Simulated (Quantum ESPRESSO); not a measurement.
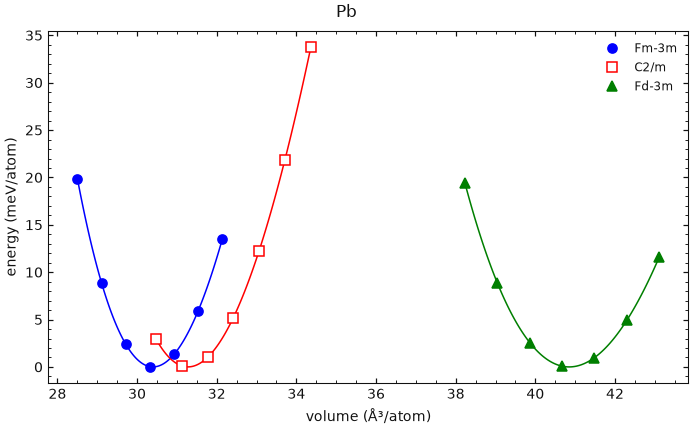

The picture above shows the energy against volume, with one curve for each structure, for Pb. Each energy curve has its own zero, so the curves don't rank the structures.

Calculation (Quantum ESPRESSO 7.5): plane-wave DFT, no spin polarisation; energies at scaled volumes of the given cell, shape and fractions fixed, counted from the fit's minimum, third-order Birch-Murnaghan fit. Level: r2SCAN.

```json
{"setting": "occupations", "value": "Fermi–Dirac"}
{"setting": "smearing width", "value": "0.05 eV"}
{"setting": "potentials", "value": "SG15 PBE 1.2"}
{"setting": "wave cutoff", "value": "761.9 eV"}
{"setting": "density cutoff", "value": "3048 eV"}
```

Settings that differ: Fm-3m: k mesh 7×7×7; C2/m: k mesh 5×5×3; Fd-3m: k mesh 5×5×5.

Tabulate the plotted points.

Fm-3m:
| volume (Å³/atom) | energy (meV/atom) |
| --- | --- |
| 28.50 | 19.85 |
| 29.11 | 8.85 |
| 29.72 | 2.40 |
| 30.32 | 0.03 |
| 30.93 | 1.33 |
| 31.54 | 5.94 |
| 32.14 | 13.53 |

C2/m:
| volume (Å³/atom) | energy (meV/atom) |
| --- | --- |
| 30.47 | 2.97 |
| 31.12 | 0.10 |
| 31.77 | 1.01 |
| 32.42 | 5.21 |
| 33.07 | 12.29 |
| 33.71 | 21.89 |
| 34.36 | 33.74 |

Fd-3m:
| volume (Å³/atom) | energy (meV/atom) |
| --- | --- |
| 38.23 | 19.42 |
| 39.05 | 8.88 |
| 39.86 | 2.58 |
| 40.67 | 0.08 |
| 41.49 | 0.98 |
| 42.30 | 4.94 |
| 43.11 | 11.61 |

Note: coarse k mesh (C2/m); coarse mesh (Fm-3m, Fd-3m); potentials made for another functional; spin-orbit coupling left out, heavy elements.

Timing: 3 timed runs behind this (r2SCAN equation of state) needed 8.7 to 22 min of wall time each, on 2 MPI ranks of Arm Neoverse N1 or Intel Xeon Platinum 8259CL (Skylake/Cascade Lake). Launch command: `OMP_NUM_THREADS=1 mpirun -n 2 pw.x -nk 2 -in pw.in > pw.out`. The hosts were shared, so the times are rough.
